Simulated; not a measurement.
# Geometry relaxation of B₄N₃ (part 4 of 4)

Continued. System: B₄N₃ (slab, 7 atoms in the cell). Method: DFT PBE+D3(BJ), scalar-relativistic, plane waves, PAW, spin-polarised; cutoff 420 eV, 12×12×1 k-mesh, Gaussian smearing of 0.05 eV, collinear spins. The structure derives from an entry of the Crystallography Open Database. The input holds or restrains some coordinates. It belongs to a series of runs on one base structure; here: B put at a bridge N-N site.

Geometry of the input (Å; fractional positions):
```
2.5064  0.0000  0.0000
-1.2532  2.1706  0.0000
0.0000  0.0000  25.6168
B  0.3333  0.6667  0.3318
N  0.6667  0.3333  0.3318
B  0.6667  0.3333  0.4610
N  0.3333  0.6667  0.4610
B  0.3333  0.6667  0.5901
N  0.6667  0.3333  0.5901
B  0.1667  -0.1667  0.6494
```

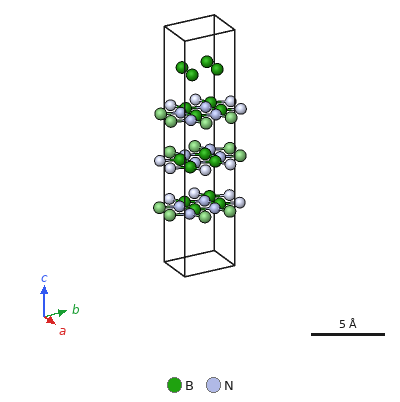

The geometry at step 14 of the log (ball-and-stick view of the 2 × 2 repeat of the cell, with the vacuum cut short, seen slightly off an axis; neighbours outside the cell are drawn fainter).

## Trajectory as extended XYZ, continued
```
7
Lattice="2.5064 0.0000 0.0000 -1.2532 2.1706 0.0000 0.0000 0.0000 25.6168" Properties=species:S:1:pos:R:3:forces:R:3 step=7 energy=-1780.29160
B     0.0000    1.4471    8.5000   -0.0010   0.0006   0.0214
N     1.2532    0.7235    8.5000   -0.0026   0.0015  -0.0271
B     1.1668    0.7734   11.8177   -0.0110   0.0064  -0.0811
N    -0.0867    1.4971   11.8111    0.0122  -0.0071   0.0693
B    -0.1274    1.5206   15.0984    0.0038  -0.0022  -0.1926
N     1.1254    0.7974   14.9657   -0.0025   0.0014  -0.0914
B     1.1494   -0.6636   17.1601    0.0011  -0.0006   0.3016
7
Lattice="2.5064 0.0000 0.0000 -1.2532 2.1706 0.0000 0.0000 0.0000 25.6168" Properties=species:S:1:pos:R:3:forces:R:3 step=8 energy=-1780.33177
B     0.0000    1.4471    8.5000   -0.0007   0.0004   0.0250
N     1.2532    0.7235    8.5000   -0.0019   0.0011  -0.0176
B     1.1808    0.7653   11.8694   -0.0253   0.0146  -0.1945
N    -0.0730    1.4892   11.8558    0.0232  -0.0134   0.1619
B    -0.1424    1.5293   15.1415    0.0344  -0.0199  -0.4231
N     1.1094    0.8066   15.0308   -0.0467   0.0270  -0.1236
B     1.2565   -0.7255   17.3097    0.0170  -0.0098   0.5719
7
Lattice="2.5064 0.0000 0.0000 -1.2532 2.1706 0.0000 0.0000 0.0000 25.6168" Properties=species:S:1:pos:R:3:forces:R:3 step=9 energy=-1780.42074
B     0.0000    1.4471    8.5000   -0.0005   0.0003   0.0259
N     1.2532    0.7235    8.5000   -0.0014   0.0008  -0.0156
B     1.1998    0.7544   11.8818   -0.0342   0.0197  -0.2235
N    -0.0542    1.4784   11.8667    0.0284  -0.0164   0.1819
B    -0.1719    1.5464   15.1431   -0.0526   0.0304  -0.4492
N     1.0787    0.8243   15.0570    0.0561  -0.0324   0.0354
B     1.3470   -0.7777   17.4738    0.0042  -0.0024   0.4452
7
Lattice="2.5064 0.0000 0.0000 -1.2532 2.1706 0.0000 0.0000 0.0000 25.6168" Properties=species:S:1:pos:R:3:forces:R:3 step=10 energy=-1780.49350
B     0.0000    1.4471    8.5000   -0.0005   0.0003   0.0260
N     1.2532    0.7235    8.5000   -0.0013   0.0008  -0.0171
B     1.2068    0.7503   11.8699   -0.0332   0.0192  -0.0980
N    -0.0472    1.4743   11.8639    0.0245  -0.0141   0.0466
B    -0.1889    1.5561   15.0843   -0.1209   0.0698   0.0578
N     1.0606    0.8348   15.0598    0.1133  -0.0654  -0.2457
B     1.4075   -0.8126   17.6566    0.0180  -0.0104   0.2306
7
Lattice="2.5064 0.0000 0.0000 -1.2532 2.1706 0.0000 0.0000 0.0000 25.6168" Properties=species:S:1:pos:R:3:forces:R:3 step=11 energy=-1780.52425
B     0.0000    1.4471    8.5000   -0.0008   0.0004   0.0224
N     1.2532    0.7235    8.5000   -0.0021   0.0012  -0.0249
B     1.1846    0.7631   11.8269   -0.0197   0.0114  -0.0413
N    -0.0691    1.4870   11.8244    0.0125  -0.0072   0.0130
B    -0.2181    1.5730   15.0721   -0.0872   0.0504  -0.0293
N     1.0325    0.8510   15.0528    0.0742  -0.0429  -0.0995
B     1.5254   -0.8807   17.8031    0.0230  -0.0133   0.1596
7
Lattice="2.5064 0.0000 0.0000 -1.2532 2.1706 0.0000 0.0000 0.0000 25.6168" Properties=species:S:1:pos:R:3:forces:R:3 step=12 energy=-1780.54882
B     0.0000    1.4471    8.5000   -0.0009   0.0005   0.0193
N     1.2532    0.7235    8.5000   -0.0025   0.0015  -0.0322
B     1.1762    0.7680   11.7919   -0.0045   0.0026   0.0098
N    -0.0772    1.4916   11.7929   -0.0039   0.0023  -0.0319
B    -0.2480    1.5903   15.0253   -0.0536   0.0309   0.0731
N     1.0036    0.8676   15.0196    0.0453  -0.0261  -0.0931
B     1.6114   -0.9303   17.9661    0.0202  -0.0117   0.0550
7
Lattice="2.5064 0.0000 0.0000 -1.2532 2.1706 0.0000 0.0000 0.0000 25.6168" Properties=species:S:1:pos:R:3:forces:R:3 step=13 energy=-1780.55797
B     0.0000    1.4471    8.5000   -0.0013   0.0008   0.0172
N     1.2532    0.7235    8.5000   -0.0032   0.0018  -0.0350
B     1.1531    0.7813   11.7815   -0.0007   0.0004  -0.0253
N    -0.1001    1.5049   11.7797   -0.0058   0.0033   0.0225
B    -0.2769    1.6070   15.0535   -0.0228   0.0132  -0.0173
N     0.9755    0.8839   15.0442    0.0150  -0.0087  -0.0001
B     1.7559   -1.0138   18.0764    0.0188  -0.0108   0.0379
7
Lattice="2.5064 0.0000 0.0000 -1.2532 2.1706 0.0000 0.0000 0.0000 25.6168" Properties=species:S:1:pos:R:3:forces:R:3 step=14 energy=-1780.56287
B     0.0000    1.4471    8.5000   -0.0016   0.0009   0.0179
N     1.2532    0.7235    8.5000   -0.0035   0.0020  -0.0337
B     1.1324    0.7933   11.7871    0.0035  -0.0020   0.0059
N    -0.1208    1.5168   11.7874   -0.0095   0.0055  -0.0086
B    -0.3039    1.6226   15.0625    0.0010  -0.0006   0.0731
N     0.9492    0.8991   15.0606   -0.0024   0.0014  -0.0510
B     1.8917   -1.0922   18.1867    0.0125  -0.0072  -0.0037
7
Lattice="2.5064 0.0000 0.0000 -1.2532 2.1706 0.0000 0.0000 0.0000 25.6168" Properties=species:S:1:pos:R:3:forces:R:3 step=15 energy=-1780.56606
B     0.0000    1.4471    8.5000   -0.0020   0.0012   0.0204
N     1.2532    0.7235    8.5000   -0.0036   0.0021  -0.0277
B     1.1020    0.8108   11.8150    0.0057  -0.0033   0.0158
N    -0.1511    1.5343   11.8160   -0.0098   0.0056  -0.0179
B    -0.3259    1.6352   15.1193    0.0219  -0.0127   0.0022
N     0.9278    0.9114   15.1124   -0.0186   0.0107   0.0070
B     2.0554   -1.1867   18.2094    0.0063  -0.0037   0.0001
7
Lattice="2.5064 0.0000 0.0000 -1.2532 2.1706 0.0000 0.0000 0.0000 25.6168" Properties=species:S:1:pos:R:3:forces:R:3 step=16 energy=-1780.56681
B     0.0000    1.4471    8.5000   -0.0025   0.0014   0.0216
N     1.2532    0.7235    8.5000   -0.0036   0.0021  -0.0243
B     1.0700    0.8293   11.8329    0.0080  -0.0046   0.0194
N    -0.1831    1.5528   11.8340   -0.0091   0.0053  -0.0155
B    -0.3303    1.6378   15.1680    0.0391  -0.0226  -0.0038
N     0.9239    0.9137   15.1609   -0.0304   0.0175  -0.0015
B     2.2049   -1.2730   18.2431   -0.0015   0.0009   0.0042
7
Lattice="2.5064 0.0000 0.0000 -1.2532 2.1706 0.0000 0.0000 0.0000 25.6168" Properties=species:S:1:pos:R:3:forces:R:3 step=17 energy=-1780.56714
B     0.0000    1.4471    8.5000   -0.0025   0.0014   0.0225
N     1.2532    0.7235    8.5000   -0.0035   0.0020  -0.0219
B     1.0643    0.8326   11.8456    0.0063  -0.0036  -0.0045
N    -0.1888    1.5561   11.8451   -0.0059   0.0034   0.0018
B    -0.3005    1.6206   15.1662    0.0339  -0.0196  -0.0119
N     0.9536    0.8965   15.1584   -0.0286   0.0165   0.0141
B     2.2010   -1.2708   18.2523    0.0003  -0.0002  -0.0001
7
Lattice="2.5064 0.0000 0.0000 -1.2532 2.1706 0.0000 0.0000 0.0000 25.6168" Properties=species:S:1:pos:R:3:forces:R:3 step=18 energy=-1780.56725
B     0.0000    1.4471    8.5000   -0.0026   0.0015   0.0215
N     1.2532    0.7235    8.5000   -0.0036   0.0021  -0.0239
B     1.0633    0.8332   11.8354    0.0035  -0.0020   0.0023
N    -0.1899    1.5568   11.8352    0.0004  -0.0002   0.0052
B    -0.2408    1.5861   15.1755    0.0204  -0.0118   0.0257
N     1.0128    0.8623   15.1708   -0.0213   0.0123  -0.0294
B     2.2039   -1.2724   18.2700    0.0032  -0.0019  -0.0015
7
Lattice="2.5064 0.0000 0.0000 -1.2532 2.1706 0.0000 0.0000 0.0000 25.6168" Properties=species:S:1:pos:R:3:forces:R:3 step=19 energy=-1780.56750
B     0.0000    1.4471    8.5000   -0.0023   0.0013   0.0238
N     1.2532    0.7235    8.5000   -0.0034   0.0019  -0.0195
B     1.0709    0.8288   11.8582    0.0020  -0.0011   0.0038
N    -0.1823    1.5524   11.8584    0.0022  -0.0013  -0.0089
B    -0.2138    1.5705   15.1789    0.0144  -0.0083   0.0114
N     1.0398    0.8468   15.1730   -0.0148   0.0085  -0.0095
B     2.2577   -1.3035   18.2704    0.0019  -0.0011  -0.0011
7
Lattice="2.5064 0.0000 0.0000 -1.2532 2.1706 0.0000 0.0000 0.0000 25.6168" Properties=species:S:1:pos:R:3:forces:R:3 step=20 energy=-1780.56773
B     0.0000    1.4471    8.5000   -0.0019   0.0011   0.0239
N     1.2532    0.7235    8.5000   -0.0032   0.0019  -0.0200
B     1.0994    0.8123   11.8551    0.0004  -0.0002  -0.0092
N    -0.1538    1.5359   11.8543    0.0028  -0.0016   0.0050
B    -0.1926    1.5583   15.1780    0.0048  -0.0028  -0.0188
N     1.0607    0.8347   15.1698   -0.0034   0.0019   0.0216
B     2.3066   -1.3317   18.2706    0.0004  -0.0002  -0.0025
```

## Results in brief

```csv
quantity,value
outcome,converged under the restraints of the input
electrons treated,27
free energy,−1780.5677 eV
"work function, top face",5.36 eV
"work function, bottom face",4.35 eV
Fermi energy,0.336 eV
gap on the k-point mesh,none (metallic)
net moment of the cell,0.03 μB
integrated absolute moment,0.03 μB
final volume,139.37 Å³
work function (upper face),5.36 eV
"largest force (length of the vector) at the end, held atoms and coordinates included",0.024 eV/Å
hardware,"1 thread of AMD EPYC (Zen 5), 176 GiB of memory available, shared host"
wall time,6.8 min
peak memory,0.58 GiB
```

## Notes

Notes on the run: starting moments were lost or changed; the exchange-correlation potential is rough where the density is thin.
